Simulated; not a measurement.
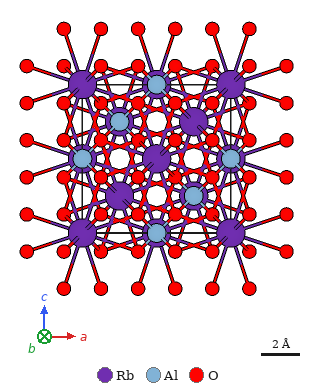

This is the input geometry for a relaxation of crystalline RbAlO2 (set up in Fd-3m). A ball-and-stick model of the conventional cell (4 times the calculation's cell), seen along the b axis. Lengths and directions refer to the drawn axes.

Method: DFT PBE, scalar-relativistic, plane waves, PAW.

The input:
```yaml
crystal:
  lattice:
    - [0.0, 4.01080704, 4.01080704]
    - [4.01080704, 0.0, 4.01080704]
    - [4.01080704, 4.01080704, 0.0]
  atoms:
    - { symbol: Rb, position: [0.25, 0.25, 0.25] }
    - { symbol: Rb, position: [0.0, 0.0, 0.0] }
    - { symbol: Al, position: [0.5, 0.5, 0.5] }
    - { symbol: Al, position: [0.75, 0.75, 0.75] }
    - { symbol: O, position: [0.625, 0.625, 0.125] }
    - { symbol: O, position: [0.625, 0.125, 0.625] }
    - { symbol: O, position: [0.625, 0.625, 0.625] }
    - { symbol: O, position: [0.125, 0.625, 0.625] }
basis:
  ecutwfc: 420
kpoints:
  mp_grid: { grid: [6, 6, 6] }
hamiltonian:
  xc: pbe
scf:
  occupations: { method: gaussian, width: 0.02 }
output:
  forces: true
  stress: true
  eigenvalues: true
relax:
  adjacent_minimum: "off"
  f_tol: 0.01
  max_steps: 80
  cell: { stress_tol: 0.05 }
```

Run as
```bash
dft run input.yaml --threads 1 --pin off --max-ram 2048MiB --backend cpu --events-out ev --progress --plain --runs-dir out
```

> Predict the outcome.

Over 4 accepted moves (6 points after the start) the energy falls by 5.8 meV per atom. All forces vanish by symmetry, so only the cell relaxes. The pressure goes from 3.35 to 0.01 GPa. At 2 points the geometry stayed and the basis and grid were re-selected for the new cell (energy shift of 1.5 meV per atom at most each time). The atoms keep their places relative to the cell (all moves are under 0.005 Å). The volume changes by +3.5 %, with a = b = c 8.022 → 8.114 Å (+1.2 %). Some distances before and after: Rb1–Rb2 3.473 → 3.514 Å, Rb1–O5 3.326 → 3.364 Å, Al3–O5 1.737 → 1.757 Å. The space group stays Fd-3m (No. 227). Cost: 32 s on 1 thread of Intel(R) Xeon(R) Platinum 8259CL CPU @ 2.50GHz (Skylake/Cascade Lake), with other jobs on the host, peak memory 0.47 GiB.

Step by step:

| step | E − E(0), meV/atom | pressure, GPa | volume, Å³/atom | note |
| --- | --- | --- | --- | --- |
| 0 | 0.00 | 3.35 | 16.130 |  |
| 1 | -3.50 | 1.66 | 16.392 |  |
| 2 | -4.34 | 0.06 | 16.658 |  |
| 3 | -4.31 | 0.00 | 16.669 |  |
| 4 | -5.77 | 0.16 | 16.669 | same geometry, new basis |
| 5 | -5.72 | 0.01 | 16.696 |  |
| 6 | -5.75 | 0.01 | 16.696 | same geometry, new basis |

After the run, drawn alike:

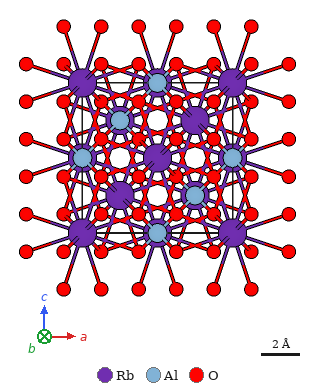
